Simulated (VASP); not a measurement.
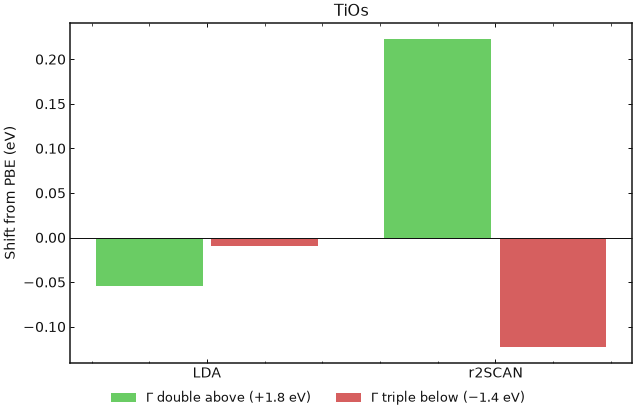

Levels near the Fermi level of CsCl-type TiOs, space group Pm-3m (No. 221), 2 atoms in the cell (cubic a = 3.080 Å), a metal, by three methods on one cell, as shifts from PBE. Each level is counted from the Fermi level of its run and named by k point, degeneracy (spin aside) and side; the legend gives its PBE energy.

**Which method departs most from PBE, and how?**

r2SCAN: it moves Γ double above by +0.22 eV and Γ triple below by −0.12 eV. At these levels the other method stays within 0.05 eV of PBE.

| method | Γ double above (eV) | Γ triple below (eV) |
| --- | --- | --- |
| LDA | 1.78 | −1.36 |
| PBE | 1.84 | −1.35 |
| r2SCAN | 2.06 | −1.48 |

Settings. LDA: VASP PAW LDA potentials, release 64 (Ti_sv, Os), 11×11×11 k mesh, 520 eV cutoff, Fermi-Dirac smearing of 0.05 eV (VASP 6.6.1). PBE: VASP PAW PBE potentials, release 64 (Ti_sv, Os), 11×11×11 k mesh, 520 eV cutoff, Fermi-Dirac smearing of 0.05 eV (VASP). r2SCAN: VASP PAW PBE potentials, release 64 (Ti_sv, Os), 11×11×11 k mesh, 520 eV cutoff, Fermi-Dirac smearing of 0.05 eV (VASP 6.6.1). No run carries moments or holds spin-orbit coupling.

Spin-orbit coupling is left out, which matters for Os. r2SCAN: the PAW data sets were made with another functional. The Fermi levels are those of this mesh and smearing.

Time and hardware: 3 timed runs behind this (inputs of 2 atoms) took 12 to 71 s of wall time each, on one MPI rank of AMD EPYC 9R45 (Zen 5). Among them: LDA single point, 12 s; PBE single point, 30 s. Launch command: `mpirun -np 1 vasp_std > vasp.out`. The times give a sense of scale, and aren't a controlled comparison. The hosts were shared with other jobs.
